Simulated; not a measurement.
Consider MnS.

```
CELL_PARAMETERS angstrom
3.65999 0.00000 0.00000
-1.83000 3.16965 0.00000
0.00000 0.00000 8.91276
ATOMIC_POSITIONS crystal
Mn 0.00000 0.00000 0.00000
Mn 0.66667 0.33333 0.33333
Mn 0.33333 0.66667 0.66667
S 0.33333 0.66667 0.16667
S 0.00000 0.00000 0.50000
S 0.66667 0.33333 0.83333
```

Space group R-3m; a cell that goes back to a database of computed crystals (as listed there, or changed since), not necessarily the ambient phase; computed pressure about 5 GPa in this cell; spin-polarised.

Theory: Kohn-Sham DFT of a periodic cell, HSE06 form with a typed share of exact exchange, built-in PAW.

### What will maps of the valence pseudo-density, electron localisation function and spin density show?

Mn–S (2.58 Å): ρ is about 0.32 e/Å³ halfway, with its minimum of 0.29 e/Å³ about 1.2 Å from Mn; the ELF peaks at about 0.85 in the valence shell of S, 0.8 Å from its nucleus, and is about 0.40 at the midpoint.
The largest spin moments sit on Mn: +4.6 μB (×3) in one cell of 6 atoms, with smaller moments on other sites: S (up to +0.12 μB): parallel main moments, as they must be, since the calculation's own cell holds one magnetic site. The cell of the calculation (2 atoms) carries 5.0 μB of net spin moment.

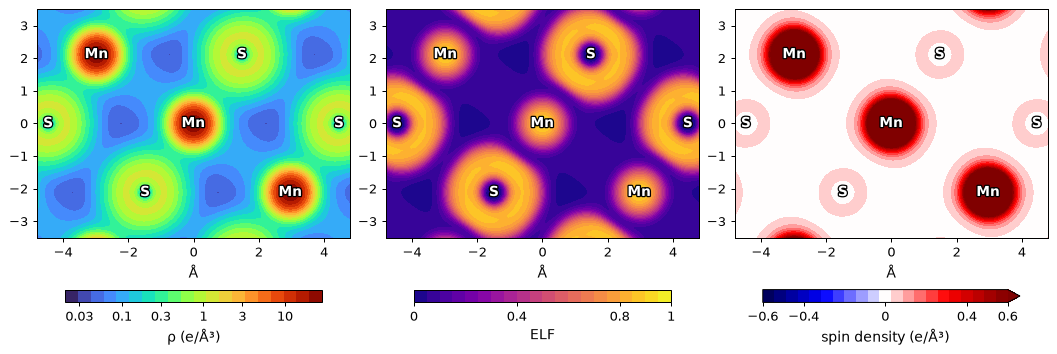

Computed valence pseudo-density, electron localisation function and spin density on the (110) plane of the conventional cell, in this order. 

Core electrons are frozen (PAW), and the valence fields are smoothed inside the atomic spheres.

Time and hardware: the run behind this (2 atoms in its input) took 24 s (wall time) on 2 threads of Arm Neoverse V2, with a peak memory of 0.77 GiB. Launch command: `dft run input.yaml --threads 2 --pin off --max-ram 5632MiB --backend cpu --events-out ev --progress --plain --runs-dir out`. The host was shared with other jobs. The program was a development build.
